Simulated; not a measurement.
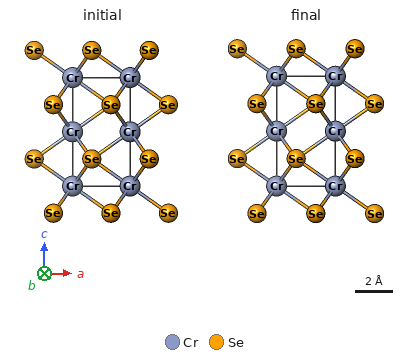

The structure of a crystal of CrSe (set up in P6_3/mmc) before (left) and after (right) a relaxation, at one scale.

The picture is a ball-and-stick view of the cell of the calculation, seen along the b axis.

The calculation used DFT PBE, scalar-relativistic, plane waves, PAW. (plane-wave cutoff 420 eV; k-point mesh 15 × 15 × 8; occupations gaussian; smearing width 0.1 eV; collinear spin; cell and atoms relaxed; force threshold 0.005 eV/Å; at most 80 steps)

Summarise the run.

Answer. The run was cut off at its time limit before it had confirmed the relaxation, so the last structure need not be the relaxed one. After 2 geometry steps the energy has fallen by 39.6 meV per cell of the calculation. All forces vanish by symmetry, so only the cell relaxes. The pressure goes from 2.96 to 0.16 GPa. No atom moves by more than 0.005 Å relative to the cell. Cell: a = b 3.684 → 3.769 Å (+2.3 %), c 6.019 → 6.094 Å (+1.2 %). Volume +5.9 %. Some distances before and after: Cr–Se 2.605 → 2.656 Å. The space group stays P6_3/mmc (No. 194).

The PBE cell relaxation behind this (4 atoms in its input) was stopped at its time limit after 3.1 min of wall time on one thread (processor not recorded). The program was a development build.
